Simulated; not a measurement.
**Geometry relaxation of Sb$_{2}$Pd (part 3 of 3)**

Continued. System: Sb$_{2}$Pd (Pa-3, 12 atoms in the cell). Method: DFT LDA, scalar-relativistic, plane waves, PAW, no spin polarisation; cutoff 420 eV, 6×6×6 k-mesh, Gaussian smearing of 0.1 eV. The structure derives from an entry of the Crystallography Open Database.

Trajectory as extended XYZ, continued
```
12
Lattice="6.3299 0.0000 0.0000 0.0000 6.3299 0.0000 0.0000 0.0000 6.3299" Properties=species:S:1:pos:R:3:forces:R:3 step=2 energy=-78068.93867 pressure_GPa=6.14 accepted=F
Sb    2.4058    2.4058    2.4058   -0.8653  -0.8653  -0.8653
Sb    0.7591    3.9241    5.5708    0.8653   0.8653  -0.8653
Sb    5.5708    0.7591    3.9241   -0.8653   0.8653   0.8653
Sb    3.9241    5.5708    0.7591    0.8653  -0.8653   0.8653
Sb    3.9241    3.9241    3.9241    0.8653   0.8653   0.8653
Sb    5.5708    2.4058    0.7591   -0.8653  -0.8653   0.8653
Sb    0.7591    5.5708    2.4058    0.8653  -0.8653  -0.8653
Sb    2.4058    0.7591    5.5708   -0.8653   0.8653  -0.8653
Pd    0.0000    0.0000    0.0000    0.0000   0.0000   0.0000
Pd    3.1650    0.0000    3.1650    0.0000   0.0000   0.0000
Pd    3.1650    3.1650    0.0000    0.0000   0.0000   0.0000
Pd    0.0000    3.1650    3.1650    0.0000   0.0000   0.0000
12
Lattice="6.4202 0.0000 0.0000 0.0000 6.4202 0.0000 0.0000 0.0000 6.4202" Properties=species:S:1:pos:R:3:forces:R:3 step=3 energy=-78069.53571 pressure_GPa=-0.26
Sb    2.3891    2.3891    2.3891    0.0582   0.0582   0.0582
Sb    0.8210    4.0311    5.5992   -0.0582  -0.0582   0.0582
Sb    5.5992    0.8210    4.0311    0.0582  -0.0582  -0.0582
Sb    4.0311    5.5992    0.8210   -0.0582   0.0582  -0.0582
Sb    4.0311    4.0311    4.0311   -0.0582  -0.0582  -0.0582
Sb    5.5992    2.3891    0.8210    0.0582   0.0582  -0.0582
Sb    0.8210    5.5992    2.3891   -0.0582   0.0582   0.0582
Sb    2.3891    0.8210    5.5992    0.0582  -0.0582   0.0582
Pd    0.0000    0.0000    0.0000    0.0000   0.0000   0.0000
Pd    3.2101    0.0000    3.2101    0.0000   0.0000   0.0000
Pd    3.2101    3.2101    0.0000    0.0000   0.0000   0.0000
Pd    0.0000    3.2101    3.2101    0.0000   0.0000   0.0000
12
Lattice="6.4180 0.0000 0.0000 0.0000 6.4180 0.0000 0.0000 0.0000 6.4180" Properties=species:S:1:pos:R:3:forces:R:3 step=4 energy=-78069.53961 pressure_GPa=-0.09
Sb    2.3939    2.3939    2.3939   -0.0067  -0.0067  -0.0067
Sb    0.8151    4.0241    5.6028    0.0067   0.0067  -0.0067
Sb    5.6028    0.8151    4.0241   -0.0067   0.0067   0.0067
Sb    4.0241    5.6028    0.8151    0.0067  -0.0067   0.0067
Sb    4.0241    4.0241    4.0241    0.0067   0.0067   0.0067
Sb    5.6028    2.3939    0.8151   -0.0067  -0.0067   0.0067
Sb    0.8151    5.6028    2.3939    0.0067  -0.0067  -0.0067
Sb    2.3939    0.8151    5.6028   -0.0067   0.0067  -0.0067
Pd    0.0000    0.0000    0.0000    0.0000   0.0000   0.0000
Pd    3.2090    0.0000    3.2090    0.0000   0.0000   0.0000
Pd    3.2090    3.2090    0.0000    0.0000   0.0000   0.0000
Pd    0.0000    3.2090    3.2090    0.0000   0.0000   0.0000
12
Lattice="6.4161 0.0000 0.0000 0.0000 6.4161 0.0000 0.0000 0.0000 6.4161" Properties=species:S:1:pos:R:3:forces:R:3 step=5 energy=-78069.53980 pressure_GPa=-0.00
Sb    2.3925    2.3925    2.3925    0.0002   0.0002   0.0002
Sb    0.8155    4.0236    5.6006   -0.0002  -0.0002   0.0002
Sb    5.6006    0.8155    4.0236    0.0002  -0.0002  -0.0002
Sb    4.0236    5.6006    0.8155   -0.0002   0.0002  -0.0002
Sb    4.0236    4.0236    4.0236   -0.0002  -0.0002  -0.0002
Sb    5.6006    2.3925    0.8155    0.0002   0.0002  -0.0002
Sb    0.8155    5.6006    2.3925   -0.0002   0.0002   0.0002
Sb    2.3925    0.8155    5.6006    0.0002  -0.0002   0.0002
Pd    0.0000    0.0000    0.0000    0.0000   0.0000   0.0000
Pd    3.2081    0.0000    3.2081    0.0000   0.0000   0.0000
Pd    3.2081    3.2081    0.0000    0.0000   0.0000   0.0000
Pd    0.0000    3.2081    3.2081    0.0000   0.0000   0.0000
12
Lattice="6.4161 0.0000 0.0000 0.0000 6.4161 0.0000 0.0000 0.0000 6.4161" Properties=species:S:1:pos:R:3:forces:R:3 step=6 energy=-78069.53818 pressure_GPa=-0.00
Sb    2.3925    2.3925    2.3925    0.0002   0.0002   0.0002
Sb    0.8155    4.0236    5.6006   -0.0002  -0.0002   0.0002
Sb    5.6006    0.8155    4.0236    0.0002  -0.0002  -0.0002
Sb    4.0236    5.6006    0.8155   -0.0002   0.0002  -0.0002
Sb    4.0236    4.0236    4.0236   -0.0002  -0.0002  -0.0002
Sb    5.6006    2.3925    0.8155    0.0002   0.0002  -0.0002
Sb    0.8155    5.6006    2.3925   -0.0002   0.0002   0.0002
Sb    2.3925    0.8155    5.6006    0.0002  -0.0002   0.0002
Pd    0.0000    0.0000    0.0000    0.0000   0.0000   0.0000
Pd    3.2081    0.0000    3.2081    0.0000   0.0000   0.0000
Pd    3.2081    3.2081    0.0000    0.0000   0.0000   0.0000
Pd    0.0000    3.2081    3.2081    0.0000   0.0000   0.0000
```

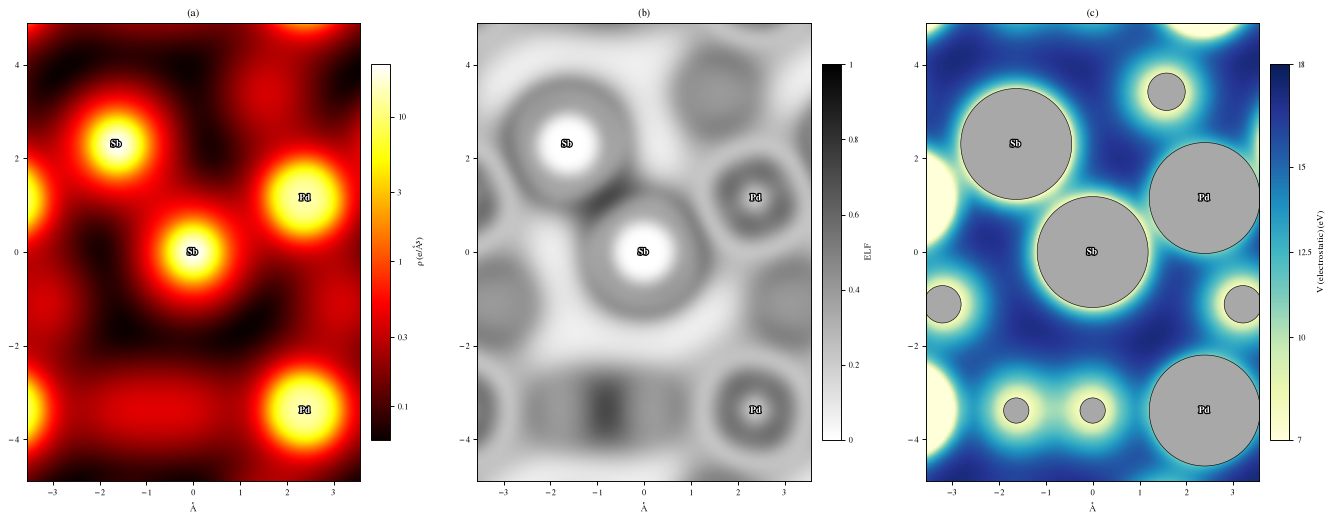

**Figure 1.** (a) valence charge density (pseudo); (b) electron localisation function; (c) electrostatic potential (local pseudopotential plus Hartree) felt by an electron on the (101) plane of the conventional cell. Grey discs, where drawn, cover atomic cores. Atoms in the plane: Sb and Pd. Sb–Pd (2.66 Å): ρ is about 0.43 e/Å³ halfway; the ELF is about 0.45 at the midpoint, as expected for nearly free electrons, as in a simple metal. Sb–Sb (2.83 Å): the density is about 0.4 e/Å³ at the midpoint; the ELF peaks at about 0.70 between the atoms. Away from the nuclei the density in this plane falls to 0.06 e/Å³ at its lowest. The strong features right at Pd lie inside the PAW spheres (semicore, d or f shells) and say nothing about bonding. Outside the cores the potential energy rises away from the atoms and is highest about 1.9 Å from the nearest atoms; outside the discs it spans about 10 eV, and its zero is arbitrary. The plotted fields are those of the smooth pseudo-waves, so they aren't physical inside the PAW spheres.

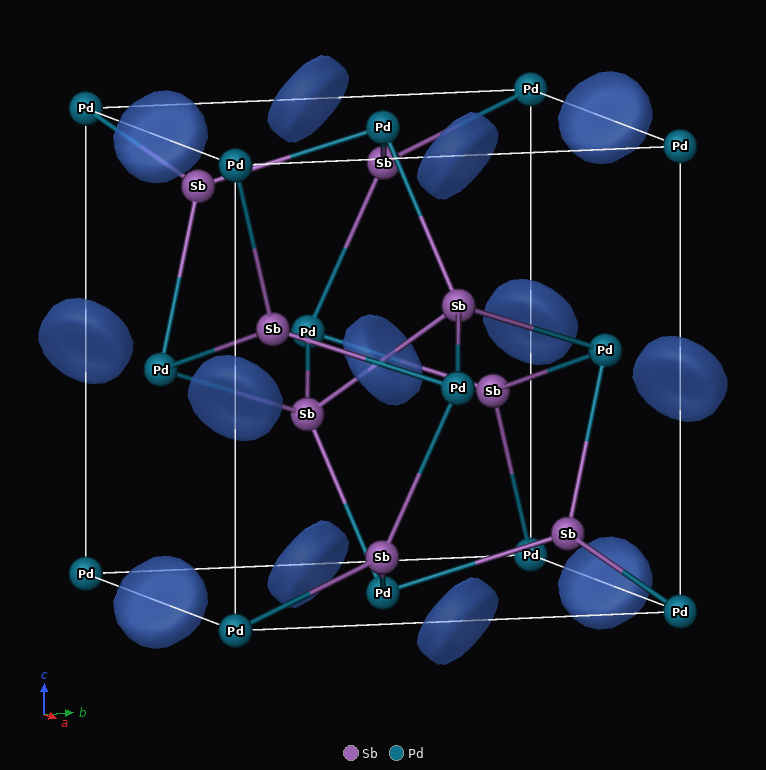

**Figure 2.** Isosurface of the electron localisation function at 0.55 (blue), seen slightly off an axis. Core shells and regions of very low density are left out. Sticks mark near contacts. The outline is the cell set on symmetry axes. Along the contacts the grid gives the following. Sb–Sb (2.83 Å): the ELF peaks at about 0.70 between the atoms.

This output came from the following input.

The input
```yaml
crystal:
  lattice:
    - [6.4584, 0.0, 0.0]
    - [0.0, 6.4584, 0.0]
    - [0.0, 0.0, 6.4584]
  atoms:
    - { symbol: Sb, position: [0.371, 0.371, 0.371] }
    - { symbol: Sb, position: [0.129, 0.629, 0.871] }
    - { symbol: Sb, position: [0.871, 0.129, 0.629] }
    - { symbol: Sb, position: [0.629, 0.871, 0.129] }
    - { symbol: Sb, position: [0.629, 0.629, 0.629] }
    - { symbol: Sb, position: [0.871, 0.371, 0.129] }
    - { symbol: Sb, position: [0.129, 0.871, 0.371] }
    - { symbol: Sb, position: [0.371, 0.129, 0.871] }
    - { symbol: Pd, position: [0.0, 0.0, 0.0] }
    - { symbol: Pd, position: [0.5, 0.0, 0.5] }
    - { symbol: Pd, position: [0.5, 0.5, 0.0] }
    - { symbol: Pd, position: [0.0, 0.5, 0.5] }
basis:
  ecutwfc: 420
kpoints:
  mp_grid: { grid: [6, 6, 6] }
hamiltonian:
  xc: lda
scf:
  occupations: { method: gaussian, width: 0.1 }
output:
  forces: true
  stress: true
  eigenvalues: true
  write_density: true
  write_potential: true
  elf: true
  volumetric_format: npy
relax:
  adjacent_minimum: "off"
  f_tol: 0.005
  max_steps: 80
  cell: { stress_tol: 0.05 }
```

Launch command:
```bash
dft run input.yaml --threads 4 --pin off --max-ram 10240MiB --backend cpu --events-out ev --progress --plain --runs-dir out
```

Results in brief

- outcome: converged
- space group (tolerance 0.01 Å): Pa-3 (205)
- electrons treated: 192
- free energy: −78069.5382 eV
- Fermi energy: 13.649 eV
- gap on the k-point mesh: none (metallic)
- pressure: 0.00 GPa
- final volume: 264.13 Å³
- largest force (length of the vector) at the end: under 0.001 eV/Å
- final cell: a = 6.416 Å, b = 6.416 Å, c = 6.416 Å, α = 90.00°, β = 90.00°, γ = 90.00°
- hardware: 4 threads of AMD EPYC (Zen 5), 16 GiB of memory available, shared host
- wall time: 22 s (CPU time 85 s)
- peak memory: 1.3 GiB
